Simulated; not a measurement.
# MgSe (P6_3mc): settings compared

One crystal, MgSe, is run at these levels: r2SCAN, LDA; tasks: band structure, single point, equation of state.

Program: an electronic-structure code. These are calculated values, not measurements. Logs are shortened: lines on timing, memory, paths and dates and some standing lists are left out, and cuts for length are marked.

## Step 1: The crystal as given

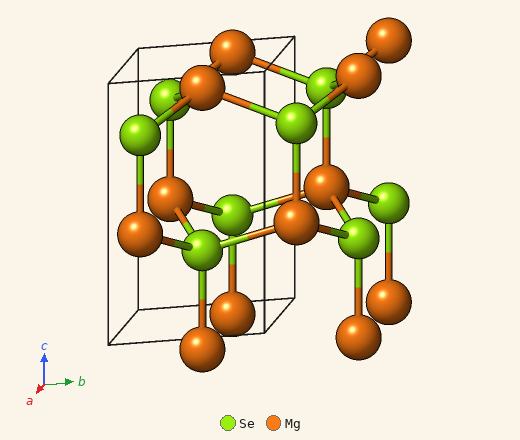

The structure, seen slightly off an axis (selenium green, magnesium orange).

The cell comes from a database or a generator and needn't be the stable form of this composition.

## Step 2: Band structure, r2SCAN

Input file input.yaml:

```yaml
crystal:
  lattice:
    - [4.2214672133, 0.0, 0.0]
    - [-2.1107336067, 3.655897848, 0.0]
    - [0.0, 0.0, 6.81671783]
  atoms:
    - { symbol: Se, position: [0.3333333333, 0.6666666667, 0.37668776] }
    - { symbol: Se, position: [0.6666666667, 0.3333333333, 0.87668776] }
    - { symbol: Mg, position: [0.3333333333, 0.6666666667, 0.99831224] }
    - { symbol: Mg, position: [0.6666666667, 0.3333333333, 0.49831224] }
hamiltonian:
  xc: r2scan
  pseudopotentials: { kind: paw }
kpoints:
  mp_grid: { grid: [7, 7, 4] }
  band_path:
    path:
      - [[0.0, 0.0, 0.0], [0.5, 0.0, 0.0], [0.3333333333, 0.3333333333, 0.0], [0.0, 0.0, 0.0], [0.0, 0.0, 0.5], [0.5, 0.0, 0.5], [0.3333333333, 0.3333333333, 0.5], [0.0, 0.0, 0.5]]
      - [[0.5, 0.0, 0.5], [0.5, 0.0, 0.0]]
      - [[0.3333333333, 0.3333333333, 0.0], [0.3333333333, 0.3333333333, 0.5]]
    npoints: 14
scf:
  occupations: { method: fermi_dirac, width: 0.05 }
  n_extra_bands: 10
output:
  forces: true
  stress: true
  eigenvalues: true
  fatbands: true
```

Potentials or basis: built-in PAW.

Command:

```
$ dft run input.yaml --threads 2 --pin off --max-ram 5632MiB --backend cpu --events-out ev --progress --plain --runs-dir out
```

Log:

```text
Warning: RAYON_NUM_THREADS=2 ignored (pool sized by the plan → 2); use --threads N
scf.n_extra_bands = 10 over 26 filled bands (N_el = 52.0): the run solves 36 bands
Engine: dft, x86_64-unknown-linux-gnu
Pseudopotentials: kind: paw
Pseudopotential: Se, paw, valence charge 16, recommended cutoff 500 eV (meta_gga), Se.paw
Pseudopotential: Mg, paw, valence charge 10, recommended cutoff 500 eV (meta_gga), Mg.paw
Functional definition: r2SCAN
  parameter k0 = 0.174
  parameter k1 = 0.065
  parameter a1 = 4.9479
  exchange = r2scan_x(k0 = k0, k1 = k1, a1 = a1)
  correlation = r2scan_c
Crystal: 4 atoms, lattice volume = 105.204 Å³
Basis set: ecut = 500 eV, 2719 PW (Γ), exchange–correlation on 128×128×200 points (64 copies of the dense FFT grid, shifted against one another)
Bands: 36, of which v1, the nominal top of the filled ones, is band 26 counted from 1 (25 counted from 0)
Symmetry: 12 space group operations
Space group: P63mc (ITA 186), of the structure as read, at distance tolerance 4.7e-5 Å
k-points: 24 of 196 (time reversal used)
Non-local potential: Se, projectors of the file, l = 0: 2, l = 1: 2, l = 2: 3, l = 3: 1
Non-local potential: Mg, projectors of the file, l = 0: 3, l = 1: 2, l = 2: 1
PAW form: soft (Blöchl's): semilocal exchange-correlation on the pseudo side does not see the compensation charge
PAW frozen core: Se, regenerated for the run's functional (the file was generated under x = pbe(κ = 0.804, μ = 0.2195149727645171), c = pbe(β = 0.06672455060314922))
PAW frozen core: Mg, regenerated for the run's functional (the file was generated under x = pbe(κ = 0.804, μ = 0.2195149727645171), c = pbe(β = 0.06672455060314922))
PAW one-centre angular grid: Se, 590 points (default); XC on 160 Gauss nodes
PAW one-centre angular grid: Mg, 302 points (default); XC on 224 Gauss nodes
Initial density: superposition of atomic densities (neutral atoms: chi_scale 0, normalization atom), corrected by the library's trained network
Initial wavefunctions: pseudopotential atomic-orbital guess
Functional: x = r2scan, c = r2scan; τ floored in thin density (d = 2e-4 eV/Å³)
SCF iter   1: F=—  HF=-14814.912968 eV  |F-HF|=—  |Δ(HF+E_count)|=         —  Δρ=5.50e-3  dr2=2.02e-2  dr2_τ=1.43e-2  ethr=1.77e-3  ⟨swp⟩=6.6  Hψ=3838  notcnv=0  defer=16
preconditioner: auto → Resta (q_TF=auto, 2.426 Å⁻¹)  ε∞=2.4  [insulator: Δε(μ)=3.345 eV  Ē_g=12.146 eV  σ=0.050 eV  W_gap=1.00  n_scr=22 (ndim 8)  ℏωp=14.5 eV  f_vac=0.117  D(μ)=0.00/eV (n_scr^D=0)  ε∞_Penn≈2.4]
SCF iter   2: F=—  HF=-14814.957220 eV  |F-HF|=—  |Δ(HF+E_count)|=   4.43e-2  Δρ=2.43e-3  dr2=5.44e-3  dr2_τ=1.36e-4  ethr=3.89e-5  ⟨swp⟩=2.0  Hψ=1834  notcnv=0  defer=86
SCF iter   3: F=—  HF=-14814.957391 eV  |F-HF|=—  |Δ(HF+E_count)|=   1.72e-4  Δρ=6.84e-4  dr2=6.14e-4  dr2_τ=1.32e-5  ethr=1.05e-5  ⟨swp⟩=3.0  Hψ=1540  notcnv=0  defer=86
SCF iter   4: F=—  HF=-14814.957446 eV  |F-HF|=—  |Δ(HF+E_count)|=   5.50e-5  Δρ=1.90e-4  dr2=3.59e-5  dr2_τ=1.25e-6  ethr=1.18e-6  ⟨swp⟩=2.0  Hψ=962  notcnv=0  defer=86
SCF iter   5: F=—  HF=-14814.957447 eV  |F-HF|=—  |Δ(HF+E_count)|=   8.33e-7  Δρ=4.72e-5  dr2=2.90e-6  dr2_τ=7.17e-8  ethr=6.91e-8  ⟨swp⟩=2.0  Hψ=1354  notcnv=0  defer=86
SCF iter   6: F=-14814.957448 eV  HF=-14814.957448 eV  |F-HF|=4.85e-8  |Δ(HF+E_count)|=   1.07e-6  Δρ=7.48e-6  dr2=5.52e-8  dr2_τ=1.46e-9  ethr=1.92e-10  ⟨swp⟩=8.2  Hψ=4164  notcnv=0
SCF 1 converged in 6 iterations: F = -14814.957448 eV  dr2 = 5.52e-8
NSCF: frozen V_eff on 129 k-points
SCF converged after 6 iterations
Free energy (F): -14814.957448 eV
Harris-Foulkes:  -14814.957448 eV  (|F-HF|=4.85e-8)
Internal energy: -14814.957448 eV  (E = F + TS)
E sigma→0 (E₀):  -14814.957448 eV
Fermi energy:    5.625655 eV
--- Per-component energies (eV) ---
  E_band       = -1601.896621
  E_kinetic    = 391.302871
  E_local      = -8837.840903  (includes V_loc(G=0)·N_el)
  E_nonlocal   = -1001.212554
  E_hartree    = 3897.290721
  E_xc         = -253.055457
  E_vxc        = -293.050518  (∫ρ·V_xc dr)
  E_paw        = -4441.731964  (= ΣΔE_a)
  E_vpaw       = 328.708719  (= ΣTr[D̂ρ^β])
  E_aug_tail   = -0.000415  (compensation charges beyond the density's cutoff)
  E_vtau       = 15.604269  (kinetic-family band-sum trace: ∫τ·v_τ [+ j·A + Jᵃ·Aᵃ] dr)
  E_ewald      = -4566.127790
  E_core_change = -3.581957  (= ΣΔE_core)
  E_smearing   = -0.000000  (= −TS)
  E_closure    = -0.000000  (closes the sum)
  Σ components = -14814.957448   (vs F -14814.957448, Δ=0.00e0)
--- Forces (eV/Å), atoms counted from 1 ---
  atom   1  Se     0.00000000    -0.00000000     0.00743311
  atom   2  Se    -0.00000000     0.00000000     0.00743311
  atom   3  Mg     0.00000000    -0.00000000    -0.00765369
  atom   4  Mg    -0.00000000     0.00000000    -0.00765369
  max |Σ_I F_I| component: 4.41e-4 eV/Å
--- Stress (GPa, compression-positive) ---
       -0.009984       0.000000      -0.000000
        0.000000      -0.009984      -0.000000
       -0.000000       0.000000       0.008825
  P = ⅓ Tr σ = -0.0037 GPa (-0.037 kbar)
--- Band table (eV; the first three rows and the last of 24) ---
  k-point 0: bands = ["-73.3162", "-73.3161", "-42.3243", "-42.3243", "-42.3242", "-42.3242", "-42.3239", "-42.3235", "-42.3187", "-42.3187", "-42.3186", "-42.3186", "-38.4189", "-38.4169", "-38.4151", "-38.4151", "-38.4147", "-38.4147", "-8.1551", "-7.5493", "0.6597", "3.4103", "3.4103", "3.8507", "3.8507", "3.9136", "7.2709", "8.5355", "11.3536", "11.3536", "11.9359", "12.4134", "12.4134", "13.2917", "13.2917", "13.3509"]
  k-point 1: bands = ["-73.3162", "-73.3161", "-42.3243", "-42.3243", "-42.3242", "-42.3242", "-42.3239", "-42.3236", "-42.3187", "-42.3187", "-42.3186", "-42.3186", "-38.4186", "-38.4172", "-38.4150", "-38.4150", "-38.4148", "-38.4148", "-8.0759", "-7.6492", "1.0078", "3.1682", "3.4708", "3.4708", "3.7819", "3.7819", "8.0022", "8.6716", "11.3352", "11.3352", "11.5665", "12.0414", "12.0414", "12.6072", "13.9106", "13.9106"]
  k-point 2: bands = ["-73.3161", "-73.3161", "-42.3242", "-42.3242", "-42.3242", "-42.3242", "-42.3237", "-42.3237", "-42.3187", "-42.3187", "-42.3187", "-42.3187", "-38.4179", "-38.4179", "-38.4149", "-38.4149", "-38.4149", "-38.4149", "-7.8727", "-7.8727", "1.9435", "1.9435", "3.6221", "3.6221", "3.6221", "3.6221", "8.7743", "8.7743", "11.5358", "11.5358", "11.5358", "11.5358", "11.5484", "11.5484", "15.3874", "15.3874"]
  k-point 23: bands = ["-73.3161", "-73.3161", "-42.3240", "-42.3240", "-42.3239", "-42.3239", "-42.3236", "-42.3236", "-42.3187", "-42.3187", "-42.3186", "-42.3186", "-38.4180", "-38.4180", "-38.4160", "-38.4160", "-38.4156", "-38.4156", "-7.4432", "-7.4432", "1.0580", "1.0580", "2.0932", "2.0932", "3.3265", "3.3265", "9.4630", "9.4630", "10.5868", "10.5868", "12.2077", "12.2077", "12.9981", "12.9981", "15.2864", "15.2864"]
```

Wall time 49 s (2 threads of Intel Xeon at 2.70GHz, shared host); peak memory 0.72 GiB.

Results:

```yaml
Free_energy: -14814.9574 eV
Pressure: 0.0 GPa
Largest_force: 0.008 eV/Å
Band_gap_on_the_k_mesh: 3.36 eV, direct
Band_gap_along_the_path: 3.36 eV, direct
```

Forces on the atoms (eV/Å):
```
Se   0.000  0.000  0.007
Se   0.000  0.000  0.007
Mg   0.000  0.000 -0.008
Mg   0.000  0.000 -0.008
```

Levels at the corners of the path, in eV from the valence-band top:
| point | band 24 | band 25 | band 26 | band 27 | band 28 | band 29 |
| --- | --- | --- | --- | --- | --- | --- |
| Γ | -0.06 | -0.06 | 0.00 | 3.36 | 4.62 | 7.44 |
| M | -1.22 | -0.94 | -0.43 | 4.73 | 5.23 | 5.75 |
| K | -1.37 | -1.37 | -1.37 | 4.82 | 7.33 | 7.58 |
| Γ | -0.06 | -0.06 | 0.00 | 3.36 | 4.62 | 7.44 |
| A | -0.29 | -0.29 | -0.29 | 4.86 | 4.86 | 7.62 |
| L | -0.86 | -0.84 | -0.84 | 4.61 | 4.61 | 6.22 |
| H | -1.98 | -0.56 | -0.56 | 5.68 | 5.68 | 6.47 |
| A | -0.29 | -0.29 | -0.29 | 4.86 | 4.86 | 7.62 |
| L | -0.86 | -0.84 | -0.84 | 4.61 | 4.61 | 6.22 |
| M | -1.22 | -0.94 | -0.43 | 4.73 | 5.23 | 5.75 |
| K | -1.37 | -1.37 | -1.37 | 4.82 | 7.33 | 7.58 |
| H | -1.98 | -0.56 | -0.56 | 5.68 | 5.68 | 6.47 |

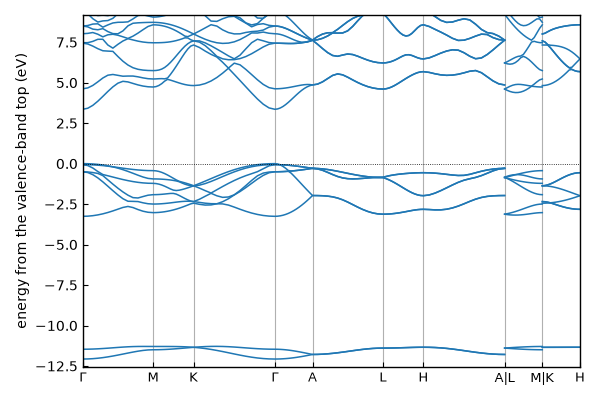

Bands along the path. Deeper bands lie below the picture.

## Step 3: Single point, LDA, 24.72 Å³/atom (volume scaled by 0.94)

Input file input.yaml:

```yaml
crystal:
  lattice:
    - [4.1352906405, 0.0, 0.0]
    - [-2.0676453203, 3.5812667468, 0.0]
    - [0.0, 0.0, 6.6775620933]
  atoms:
    - { symbol: Se, position: [0.3333333333, 0.6666666667, 0.37668776] }
    - { symbol: Se, position: [0.6666666667, 0.3333333333, 0.87668776] }
    - { symbol: Mg, position: [0.3333333333, 0.6666666667, 0.99831224] }
    - { symbol: Mg, position: [0.6666666667, 0.3333333333, 0.49831224] }
hamiltonian:
  xc: lda
  pseudopotentials: { kind: paw }
kpoints:
  mp_grid: { grid: [7, 7, 4] }
scf:
  occupations: { method: fermi_dirac, width: 0.05 }
output:
  forces: true
  stress: true
  eigenvalues: true
  write_density: true
  write_potential: true
  elf: true
  volumetric_format: npy
```

Potentials or basis: built-in PAW.

Command:

```
$ dft run input.yaml --threads 2 --pin off --max-ram 5632MiB --backend cpu --events-out ev --progress --plain --runs-dir out
```

It took 5.5 s on 2 threads of Intel Xeon at 2.70GHz, shared host; peak memory 0.38 GiB.

The run converged. Its results:

| Item | Value |
| --- | --- |
| Free energy | -14574.6864 eV |
| Pressure | 1.2 GPa |
| Largest force | 0.015 eV/Å |
| Band gap on the k mesh | 2.67 eV, direct |

Caveat: odd divisions of the mesh miss points on the zone boundary, where band edges often lie, so the gap on the mesh can be too wide.

## Step 4: Single point, LDA, 25.25 Å³/atom (volume scaled by 0.96)

input.yaml: that of step 3 with these lines changed.

```diff
@@ -2,5 +2,5 @@
   lattice:
-    - [4.1352906405, 0.0, 0.0]
-    - [-2.0676453203, 3.5812667468, 0.0]
-    - [0.0, 0.0, 6.6775620933]
+    - [4.1644133651, 0.0, 0.0]
+    - [-2.0822066826, 3.6064877661, 0.0]
+    - [0.0, 0.0, 6.7245887279]
   atoms:
@@ -21,5 +21 @@
   eigenvalues: true
-  write_density: true
-  write_potential: true
-  elf: true
-  volumetric_format: npy
```

Command:

```
$ dft run input.yaml --threads 2 --pin off --max-ram 5632MiB --backend cpu --events-out ev --progress --plain --runs-dir out
```

Wall time 4.7 s (2 threads of Intel Xeon at 2.70GHz, shared host); peak memory 0.37 GiB.

The run converged. Its results:

```
Free energy            : -14574.6952 eV
Pressure               : 0.1 GPa
Largest force          : 0.012 eV/Å
Band gap on the k mesh : 2.57 eV, direct
```

Caveat: odd divisions of the mesh miss points on the zone boundary, where band edges often lie, so the gap on the mesh can be too wide.

## Step 5: Single point, LDA, 25.78 Å³/atom (volume scaled by 0.98)

input.yaml: that of step 4 with these lines changed.

```diff
@@ -2,5 +2,5 @@
   lattice:
-    - [4.1644133651, 0.0, 0.0]
-    - [-2.0822066826, 3.6064877661, 0.0]
-    - [0.0, 0.0, 6.7245887279]
+    - [4.1931343649, 0.0, 0.0]
+    - [-2.0965671825, 3.6313608815, 0.0]
+    - [0.0, 0.0, 6.7709666674]
   atoms:
```

Command:

```
$ dft run input.yaml --threads 2 --pin off --max-ram 5632MiB --backend cpu --events-out ev --progress --plain --runs-dir out
```

Wall time 4.4 s (2 threads of Intel Xeon at 2.70GHz, shared host); peak memory 0.37 GiB.

The run converged. Its results:

- Free energy: -14574.6899 eV
- Pressure: -0.9 GPa
- Largest force: 0.010 eV/Å
- Band gap on the k mesh: 2.48 eV, direct

Caveat: odd divisions of the mesh miss points on the zone boundary, where band edges often lie, so the gap on the mesh can be too wide.

## Step 6: Single point, LDA, 26.30 Å³/atom

input.yaml: that of step 5 with these lines changed.

```diff
@@ -2,5 +2,5 @@
   lattice:
-    - [4.1931343649, 0.0, 0.0]
-    - [-2.0965671825, 3.6313608815, 0.0]
-    - [0.0, 0.0, 6.7709666674]
+    - [4.2214672133, 0.0, 0.0]
+    - [-2.1107336067, 3.655897848, 0.0]
+    - [0.0, 0.0, 6.81671783]
   atoms:
```

Potentials or basis: built-in PAW.

Command:

```
$ dft run input.yaml --threads 2 --pin off --max-ram 5632MiB --backend cpu --events-out ev --progress --plain --runs-dir out
```

It took 4.3 s on 2 threads of Intel Xeon at 2.70GHz, shared host; peak memory 0.37 GiB.

The run converged. Its results:

```
Free energy            : -14574.6719 eV
Pressure               : -1.8 GPa
Largest force          : 0.008 eV/Å
Band gap on the k mesh : 2.39 eV, direct
```

Caveat: odd divisions of the mesh miss points on the zone boundary, where band edges often lie, so the gap on the mesh can be too wide.

## Step 7: Single point, LDA, 26.83 Å³/atom (volume scaled by 1.02)

input.yaml: that of step 6 with these lines changed.

```diff
@@ -2,5 +2,5 @@
   lattice:
-    - [4.2214672133, 0.0, 0.0]
-    - [-2.1107336067, 3.655897848, 0.0]
-    - [0.0, 0.0, 6.81671783]
+    - [4.2494247646, 0.0, 0.0]
+    - [-2.1247123823, 3.6801097976, 0.0]
+    - [0.0, 0.0, 6.8618629723]
   atoms:
@@ -21 +21,5 @@
   eigenvalues: true
+  write_density: true
+  write_potential: true
+  elf: true
+  volumetric_format: npy
```

Command:

```
$ dft run input.yaml --threads 2 --pin off --max-ram 5632MiB --backend cpu --events-out ev --progress --plain --runs-dir out
```

It took 6 s on 2 threads of Intel Xeon at 2.70GHz, shared host; peak memory 0.39 GiB.

Results (log left out):

```
Free energy            : -14574.6427 eV
Pressure               : -2.6 GPa
Largest force          : 0.006 eV/Å
Band gap on the k mesh : 2.31 eV, direct
```

Caveat: odd divisions of the mesh miss points on the zone boundary, where band edges often lie, so the gap on the mesh can be too wide.

## Step 8: Single point, LDA, 27.35 Å³/atom (volume scaled by 1.04)

input.yaml: that of step 7 with these lines changed.

```diff
@@ -2,5 +2,5 @@
   lattice:
-    - [4.2494247646, 0.0, 0.0]
-    - [-2.1247123823, 3.6801097976, 0.0]
-    - [0.0, 0.0, 6.8618629723]
+    - [4.2770192051, 0.0, 0.0]
+    - [-2.1385096026, 3.7040072841, 0.0]
+    - [0.0, 0.0, 6.9064217727]
   atoms:
@@ -21,5 +21 @@
   eigenvalues: true
-  write_density: true
-  write_potential: true
-  elf: true
-  volumetric_format: npy
```

Command:

```
$ dft run input.yaml --threads 2 --pin off --max-ram 5632MiB --backend cpu --events-out ev --progress --plain --runs-dir out
```

Run time: 3.7 s. Hardware: 2 threads of Intel Xeon at 2.70GHz, shared host; peak memory 0.37 GiB.

The run converged. Its results:

```
Free energy            : -14574.6032 eV
Pressure               : -3.4 GPa
Largest force          : 0.004 eV/Å
Band gap on the k mesh : 2.23 eV, direct
```

Caveat: odd divisions of the mesh miss points on the zone boundary, where band edges often lie, so the gap on the mesh can be too wide.

## Step 9: Single point, LDA, 27.88 Å³/atom (volume scaled by 1.06)

input.yaml: that of step 8 with these lines changed.

```diff
@@ -2,5 +2,5 @@
   lattice:
-    - [4.2770192051, 0.0, 0.0]
-    - [-2.1385096026, 3.7040072841, 0.0]
-    - [0.0, 0.0, 6.9064217727]
+    - [4.3042621001, 0.0, 0.0]
+    - [-2.1521310501, 3.7276003233, 0.0]
+    - [0.0, 0.0, 6.9504129063]
   atoms:
```

Potentials or basis: built-in PAW.

Command:

```
$ dft run input.yaml --threads 2 --pin off --max-ram 5632MiB --backend cpu --events-out ev --progress --plain --runs-dir out
```

It took 4 s on 2 threads of Intel Xeon at 2.70GHz, shared host; peak memory 0.38 GiB.

The run converged. Its results:

* Free energy: -14574.5545 eV
* Pressure: -4.0 GPa
* Band gap on the k mesh: 2.15 eV, direct

Caveat: odd divisions of the mesh miss points on the zone boundary, where band edges often lie, so the gap on the mesh can be too wide.

## Step 10: Equation of state, LDA

This step only gathers the single runs of the series.

What came out:

```
Equilibrium volume                        : 25.30 Å³/atom
Bulk modulus at fixed shape and positions : 51 GPa
Pressure derivative of the bulk modulus   : 4.1
```

Energy against volume, from the lowest point:
```tsv
volume (Å³/atom)	energy (meV/atom)
24.723	2.19
25.249	0.00
25.775	1.33
26.301	5.81
26.827	13.13
27.353	23.01
27.879	35.18
```

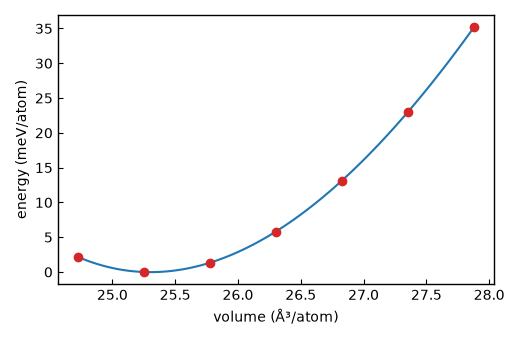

The points and the Birch-Murnaghan fit.

Caveat: the cell was scaled at fixed shape and fractional positions, which overstates the stiffness of a crystal with free parameters, most of all of layers and chains.
